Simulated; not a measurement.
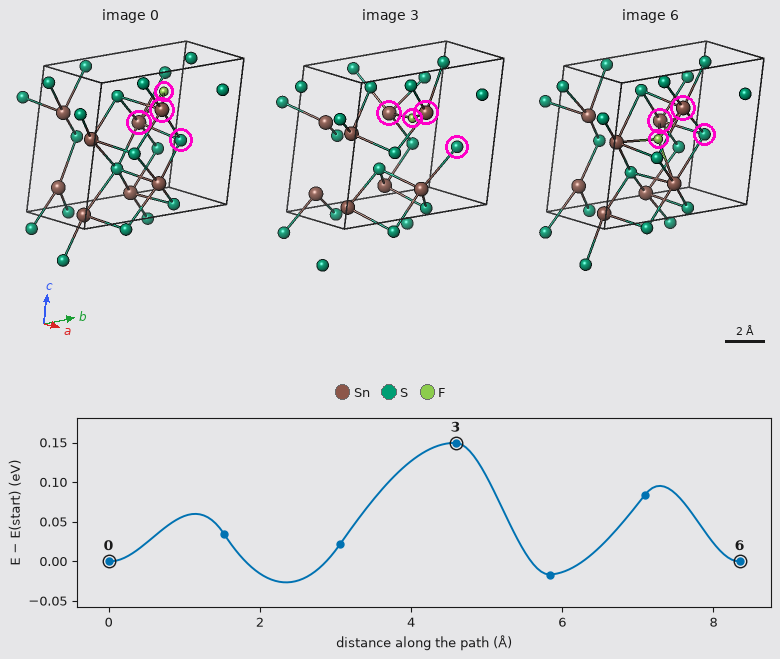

A search for the minimum-energy path of a defect cell of composition Sn8S8F (cell charge −1) (17 atoms in the cell) by the nudged elastic band. Images are numbered from 0 (start) to 6 (end). Style: ball-and-stick. Shown: the simulation cell (origin moved), slightly off an axis. The atoms that move most are ringed. Bonds to atoms that aren't drawn are left out.

All numbers below come from DFT PBE, scalar-relativistic, plane waves, PAW. Set-up: plane-wave cutoff 420 eV; k-point mesh 3 × 3 × 2; Gaussian smearing 0.02 eV; 5 movable images; climbing image.

> Read off the barrier and say what moves.

The path has more than one stage, and so few images may leave a stage unresolved. The F atom travels furthest, 2.94 Å from end to end, along [1 −1 −1], on a path that bends up to 0.58 Å away from the straight line. At the highest image its nearest neighbour (Sn) is 2.12 Å away, against 2.45 Å at the start, and the surrounding atoms stand up to 0.90 Å off the mean of their end positions. Relative to the start the highest point is image 3 at +0.150 eV and the end lies at 0.000 eV, but the profile dips to −0.017 eV at image 4 on the way, so the process runs in steps. The band converged in 37 iterations. The largest component of the band force went from 2.7 to 0.048 eV/Å. The climbing image converged on the top of the path. Its curvatures weren't checked.

Limits of the set-up: the periodic images lie only 7.5 Å apart, so the values are limited by the cell's size; the cell is charged, on a uniform background, and energies carry no finite-size correction.

Run time: the PBE path search behind this (17 atoms in its input) needed 44 min (wall time) on 4 threads of Intel Xeon Platinum 8259CL (Skylake/Cascade Lake), with a peak memory of 2.2 GiB. Launch command: `dft run input.yaml --threads 4 --pin off --max-ram 10240MiB --backend cpu --events-out ev --progress --plain --runs-dir out`. The host was shared, and the program was a development build.
